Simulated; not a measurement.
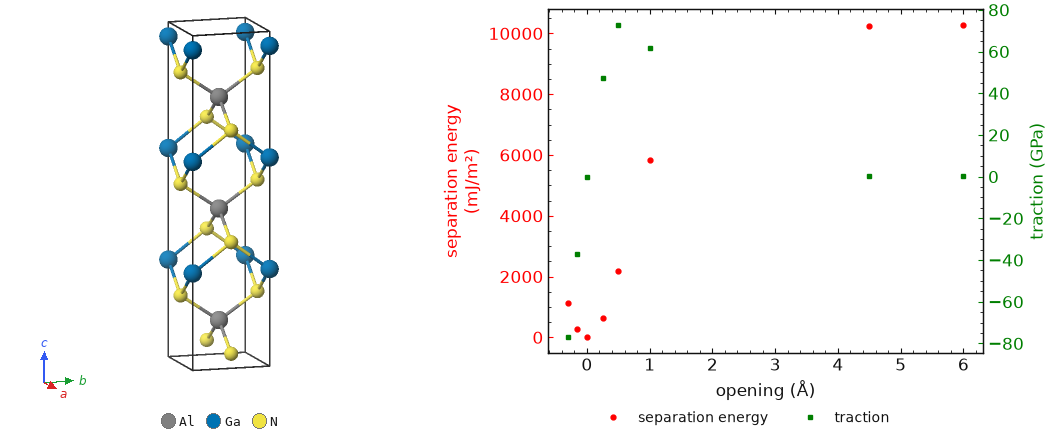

Plotted: separation energy and traction against opening for AlGaN₂, space group P-4m2 (No. 115). The cell is drawn beside the plot.

Structure:
```
CELL_PARAMETERS angstrom
-3.11529 0.00000 0.00000
0.00000 -3.11529 0.00000
0.00000 0.00000 13.15299
ATOMIC_POSITIONS crystal
Al 0.50000 0.50000 0.12337
Al 0.50000 0.50000 0.45670
Al 0.50000 0.50000 0.79003
Ga 0.00000 0.00000 0.29003
Ga 0.00000 0.00000 0.62337
Ga 0.00000 0.00000 0.95670
N 0.50000 0.00000 0.20338
N 0.50000 0.00000 0.53672
N 0.50000 0.00000 0.87005
N 0.00000 0.50000 0.04335
N 0.00000 0.50000 0.37668
N 0.00000 0.50000 0.71002
```

How it was computed, with an electronic-structure code: rigid opening of a crystal across a plane by lengthening cell vector c along the normal, one cut a cell, unrelaxed, by plane-wave density functional theory with PAW datasets, free energies less that of the undisturbed cell; scalar-relativistic. Level: LDA, no spin polarisation.

wave cutoff 420 eV; k mesh 7×7×2; occupations Gaussian; smearing width 0.05 eV; k shift (0, 0, 0) (mesh steps); start relaxed; height of the cut 0 (fraction of cell vector c).

The points at opening 0.75 Å, 1.50 Å, 2.00 Å and 3.00 Å are left out of the plot. What values does the calculation give there?

| opening (Å) | separation energy (mJ/m²) | traction (GPa) |
| --- | --- | --- |
| 0.75 | 4103.8 | 77 |
| 1.50 | 8252.5 | 33 |
| 2.00 | 9320.3 | 14 |
| 3.00 | 10056.8 | 3 |

Limits of the calculation: gap closes along the scan on a mesh chosen for the insulator; no spin polarisation, a magnetic state may lie lower; odd k mesh can miss points on the zone edge.

Run times: 12 of the runs behind this (LDA single point; inputs of 12 atoms) needed 15 to 47 s of wall time each (median 23 s), on 2 threads of Intel Xeon at 2.5 GHz (Skylake/Cascade Lake). Launch command: `dft run input.yaml --threads 2 --pin off --max-ram 5120MiB --backend cpu --events-out ev --progress --plain --runs-dir out`. The hosts were shared with other jobs. The program was a development build.
